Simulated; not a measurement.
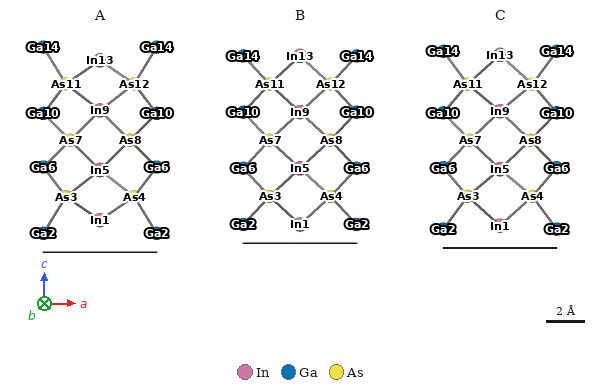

3 geometries from one relaxation of a slab of composition In$_{2}$Ga$_{2}$As$_{3}$ (cut from the P-4m2 phase), in shuffled order. Style: ball-and-stick. Shown: the cell of the calculation, outlined in the plane, without the vacuum, along the b axis.

Case: (1 1 0) slab, atoms relaxed. The slab is the (1 1 0) face of InGaAs2.

Method: DFT PBE, scalar-relativistic, plane waves, PAW. Settings: plane-wave cutoff 420 eV; k-point mesh 6 × 6 × 1; occupations gaussian; smearing width 0.1 eV; no spin polarisation; dipole correction; atoms relaxed in a fixed cell; force threshold 0.02 eV/Å; at most 60 steps.

Order the frames from highest to lowest energy.

Answer. B, C, A. They are steps 0, 2, 7, at +0.375 eV per cell of the calculation, +0.110 eV per cell of the calculation relative to the last. Over 7 geometry steps the energy falls by 0.375 eV per cell of the calculation. Largest force component: 0.65 eV/Å at the start, 0.0037 eV/Å at the end. The largest moves relative to the layer's centre, 0.47 Å, are those of Ga2 and Ga14. Ga14 goes along the normal (+c). By element the largest moves are Ga 0.47 Å, In 0.23 Å, As 0.21 Å. The lattice vectors keep their values. Among the contacts that change: As11–Ga14 2.519 → 2.677 Å, As11–In13 2.653 → 2.702 Å, As3–In5 2.653 → 2.690 Å, As7–In9 2.653 → 2.675 Å. Bond angles that change, for instance: As11–Ga14–As12 107.6° → 86.7°, As3–In1–As4 111.8° → 125.2°, Ga2–As4–Ga6 113.3° → 124.8°.

Cost: the PBE relaxation behind this (14 atoms in its input) needed 34 min (wall time) on one thread of Intel Xeon Platinum 8259CL (Skylake/Cascade Lake), with a peak memory of 1.9 GiB. Command: `dft run input.yaml --threads 1 --pin off --max-ram 2560MiB --backend cpu --events-out ev --progress --plain --runs-dir out`. The host was shared with other jobs. The program was a development build.
